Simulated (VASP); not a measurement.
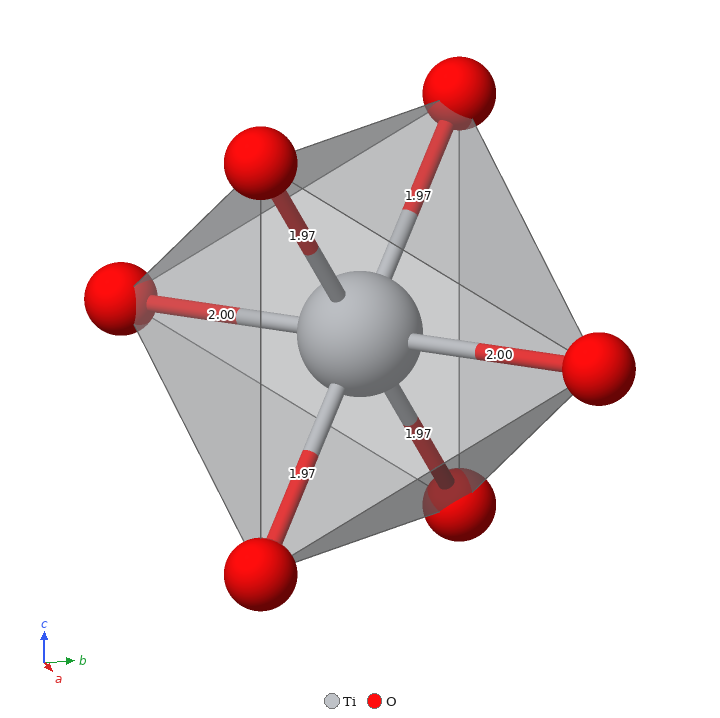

Coordination of Ti in TiO2 (P4_2/mnm); bond lengths in Å. Shape measures S are computed against regular polyhedra or, for capped shapes, the nearer of the equal-edge and equal-bond forms. Source: the geometry relaxed with VASP Kohn-Sham DFT of a periodic cell, BLYP with D3, VASP PAW PBE potentials, recommended in VASP.

### Name the coordination polyhedron and say how regular it is.

TiO6: a slightly distorted octahedron (coordination number 6, S = 0.35; next best trigonal prism, S = 16.1).

### Does the central atom sit at the centroid of its ligands?

Yes, to within 0.01 Å; the site symmetry is mmm.

Time and hardware: the BLYP+D3 cell relaxation behind this (6 atoms in its input) took 12 min of wall time on one MPI rank of AMD EPYC 7R43 (Zen 3). The host was shared, so the time is rough.
